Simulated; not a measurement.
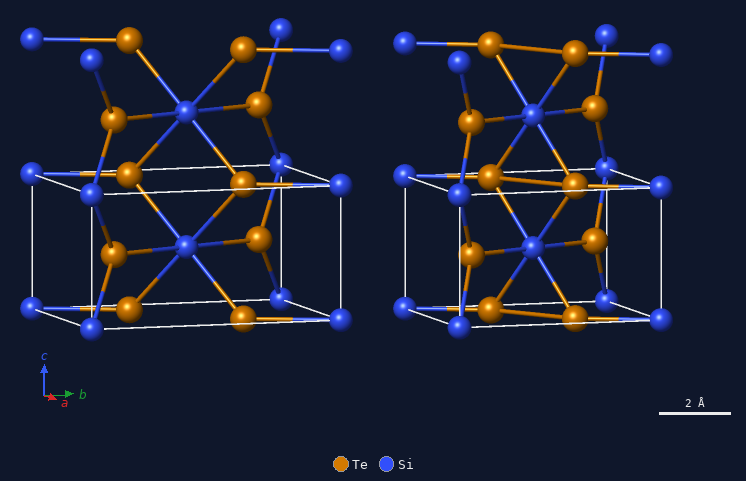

Two geometries of crystalline SiTe$_{2}$ (a generated structure, set up in Pnnm) (coarse preliminary run), drawn at one scale. One is the start of a relaxation, the other its converged end. A ball-and-stick model of the cell of the calculation, repeated 1 × 1 × 2 with one cell outlined, seen slightly off an axis.

These are results of DFT LDA, scalar-relativistic, plane waves, PAW, not measurements. Set-up: plane-wave cutoff 420 eV; k-point mesh 4 × 4 × 6; occupations gaussian; smearing width 0.1 eV; no spin polarisation; cell and atoms relaxed; force threshold 0.05 eV/Å; at most 60 steps.

**Which one is relaxed?**

The left one is the relaxed one. Case: Ru → Si on all its sites, cell and atoms relaxed. The largest moves relative to the cell, 0.20 Å, are those of Te atoms. Si stays in place. The drawn cell changes as follows: a 4.938 → 5.414 Å (+9.7 %), b 5.987 → 7.397 Å (+23.6 %), c 3.766 → 3.824 Å (+1.6 %); the volume changes by +37.6 %. Near-neighbour distances that change, for instance: Te–Te 3.182 → 3.932 Å, Te–Te 3.547 → 4.187 Å, Te–Te 2.718 → 3.269 Å, Si–Te 2.449 → 2.764 Å. Bond angles that change, for instance: Te–Te–Si 99.7° → 111.9°, Te–Si–Te 99.6° → 88.4°, Te–Si–Te 80.4° → 91.6°. The space group stays Pnnm (No. 58). The energy falls by 4.868 eV per cell of the calculation in 11 accepted moves (13 points after the start). The largest force component goes from 1.1 to 0.0091 eV/Å. Pressure: 42.63 GPa at the start and −0.06 GPa at the end. At 2 points the geometry stayed and the basis and grid were re-selected for the new cell (energy shift of 72.5 meV per cell of the calculation at most each time).

Timing: the LDA cell relaxation behind this (6 atoms in its input) needed 2.4 min of wall time on one thread of Arm Neoverse V2, with a peak memory of 0.47 GiB. Launch command: `dft run input.yaml --threads 1 --pin off --max-ram 2560MiB --backend cpu --events-out ev --progress --plain --runs-dir out`. The host was shared with other jobs. The program was a development build.
